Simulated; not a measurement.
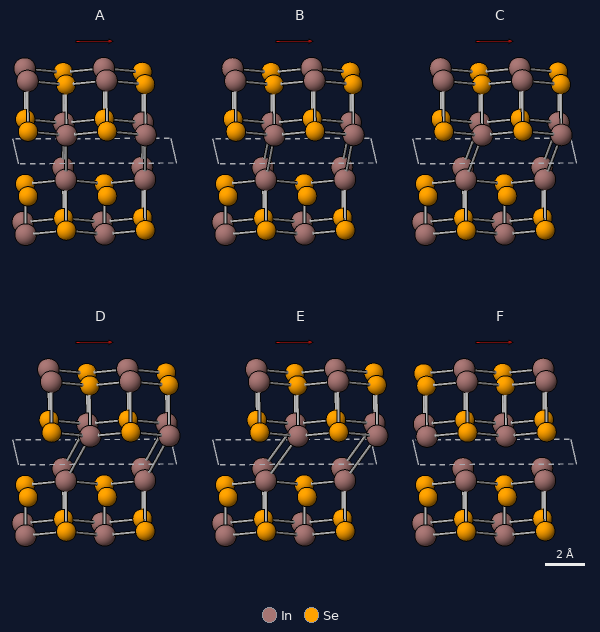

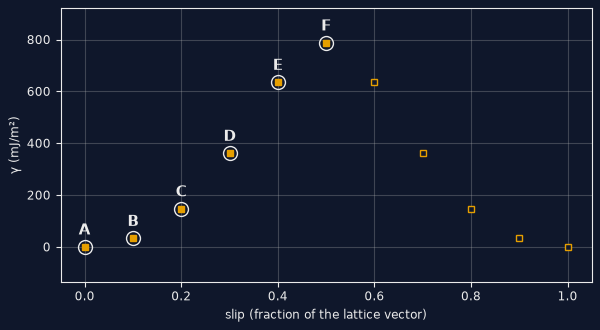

A scan of crystalline InSe (C2/m): the crystal above a cut along the (1 0 0) plane of the conventional cell (between a plane of In below and one of In above, 2.51 Å apart) is slid rigidly by fractions of an in-plane lattice vector 4.11 Å long (a generalised stacking fault). One cut stands in each cell, which starts 11.0 Å high; nothing is relaxed, and the dashed outline marks the cut, the arrow on top the direction of slip. The lettered frames are marked on the plot. Hollow markers are points alike by symmetry, not computed again. A ball-and-stick model of the layers on both sides of the cut, seen from the side, nearly along the cut plane.

Computed with DFT PBEsol, scalar-relativistic, plane waves, PAW. (plane-wave cutoff 420 eV; k-point mesh 6 × 7 × 3; occupations gaussian; smearing width 0.05 eV; no spin polarisation). Energies (free energies at the smearing named) are counted from the relaxed crystal.

Question: Describe the profile.

Answer: The curve starts and ends at zero, since a full lattice vector restores the crystal. Its highest computed point is 787 mJ/m² at slip 0.50, which the unstable stacking-fault energy of this rigid path equals or slightly exceeds. No local minimum shows among the points, so there is no metastable fault on this line. The path is symmetric about half-way. Relaxation across the fault would lower the values. The band gap on the mesh, 0.82 eV in the reference, closes at 0.40, 0.50.

Limits of the set-up: layers or molecules are held without a dispersion correction, so any spacing between them is unreliable.

Cost: 6 of the runs behind this (PBEsol single point; inputs of 8 atoms) needed 19 to 44 s of wall time each (median 32 s), on 2 threads of Arm Neoverse V1. Launch command: `dft run input.yaml --threads 2 --pin off --max-ram 5120MiB --backend cpu --events-out ev --progress --plain --runs-dir out`. The hosts were shared, so the times are rough. The program was a development build.
